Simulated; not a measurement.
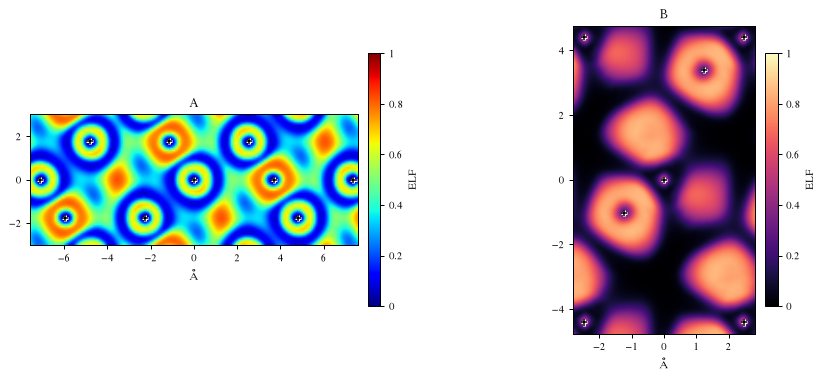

The electron localisation function of 2 systems, each on a plane through atoms (crosses mark nuclei in the plane).

The calculation used DFT r2SCAN, scalar-relativistic, plane waves, PAW.

System 1: Ti₂C, the (110) plane of the conventional cell. Space group R-3m; a cell that goes back to a database of computed crystals (as listed there, or changed since), not necessarily the ambient phase; computed without spin polarisation.

System 2: SiO₂, the (011) plane of the conventional cell. Space group I-42d.

```cif
data_structure
_symmetry_space_group_name_H-M 'P 1'
_symmetry_Int_Tables_number 1
_cell_length_a 4.9465
_cell_length_b 4.9465
_cell_length_c 7.3127
_cell_angle_alpha 90.000
_cell_angle_beta 90.000
_cell_angle_gamma 90.000
_cell_volume 178.93
loop_
_atom_site_label
_atom_site_type_symbol
_atom_site_fract_x
_atom_site_fract_y
_atom_site_fract_z
_atom_site_occupancy
Si1 Si 0.00000 0.00000 0.00000 1
Si2 Si 0.50000 0.50000 0.50000 1
Si3 Si 0.00000 0.50000 0.25000 1
Si4 Si 0.50000 0.00000 0.75000 1
O1 O 0.25000 0.59817 0.37500 1
O2 O 0.75000 0.09817 0.87500 1
O3 O 0.09817 0.25000 0.12500 1
O4 O 0.59817 0.75000 0.62500 1
O5 O 0.75000 0.40183 0.37500 1
O6 O 0.25000 0.90183 0.87500 1
O7 O 0.40183 0.25000 0.62500 1
O8 O 0.90183 0.75000 0.12500 1
```

### Match each panel to its system.

Panel A is system 1, Ti₂C: the plane holds Ti and C. Ti–C (2.11 Å): the ELF peaks at about 0.80 in the valence shell of C, 0.7 Å from its nucleus, and is about 0.25 at the midpoint. Panel B is system 2, SiO₂: the plane holds Si and O. Si–O (1.61 Å): the ELF peaks at about 0.85 between the atoms: a polar covalent bond.

Wall times: r2SCAN single point (6 atoms), 40 s on one thread of Intel Xeon at 2.5 GHz (Skylake/Cascade Lake); r2SCAN cell relaxation (3 atoms), 8.5 min on one thread of AMD EPYC 7571. Launch command: `dft run input.yaml --threads 1 --pin off --max-ram 2560MiB --backend cpu --events-out ev --progress --plain --runs-dir out`. The times give a sense of scale, and aren't a controlled comparison. The hosts were shared with other jobs. The program was a development build.
